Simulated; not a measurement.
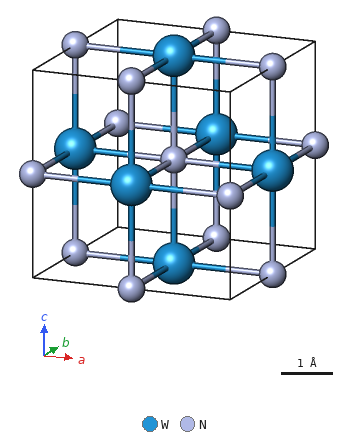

Phonons of a crystal of W$_{3}$N$_{4}$, at the zone centre. Style: ball-and-stick. Shown: the cell of the calculation, slightly off an axis.

These are results of an electronic-structure code, DFT PBE, scalar-relativistic, plane waves, PAW, not measurements. Set-up: plane-wave cutoff 420 eV; k-point mesh 8 × 8 × 8; occupations fermi dirac; smearing width 0.15 eV; no spin polarisation.

The frequencies depend somewhat on the k-mesh and the smearing.

Which optical modes does it have, at what frequencies, and is it stable there?

The calculation's cell holds 7 atoms, so there are 18 optical modes, in 6 levels. The optical modes span 4T₁u + 2T₂u. Two levels are unstable (imaginary frequency).

| level | symmetry | frequency (cm⁻¹) | activity |
| --- | --- | --- | --- |
| 1 | T₁u | 312i | infrared-active |
| 2 | T₂u | 97i | silent |
| 3 | T₁u | 294 | infrared-active |
| 4 | T₁u | 395 | infrared-active |
| 5 | T₂u | 405 | silent |
| 6 | T₁u | 448 | infrared-active |

The crystal is a metal, so free carriers screen the infrared response.

The modes drawn as arrows (one member of each degenerate set):

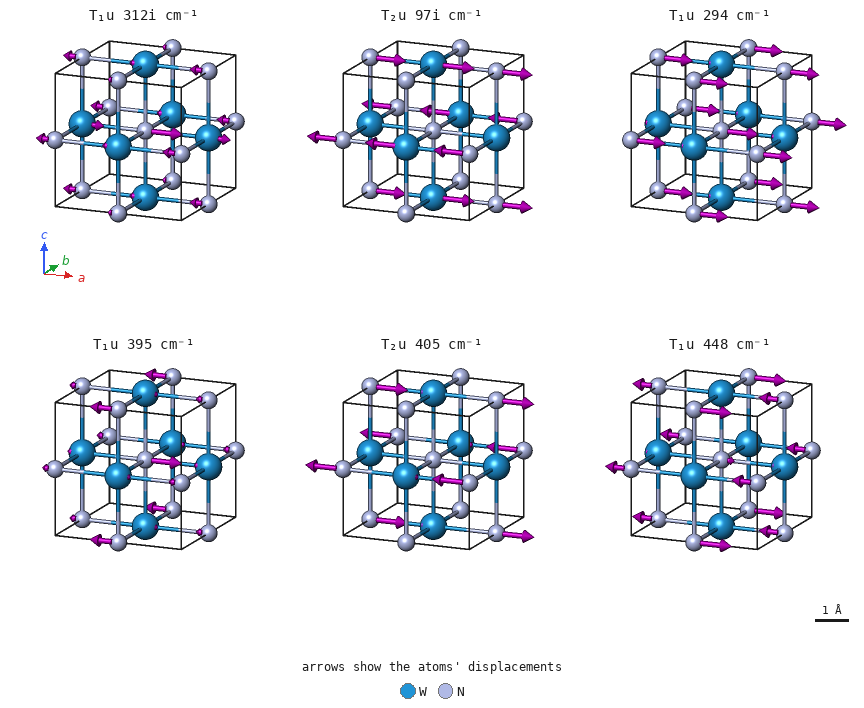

A run of the PBE phonon calculation behind this took 2 min of wall time on 2 threads of Arm Neoverse V1, with a peak memory of 1.3 GiB. The command was `dft run input.yaml --threads 2 --pin off --max-ram 7168MiB --backend cpu --events-out ev --progress --plain --runs-dir out`. The host was shared, so the time is rough. The program was a development build.
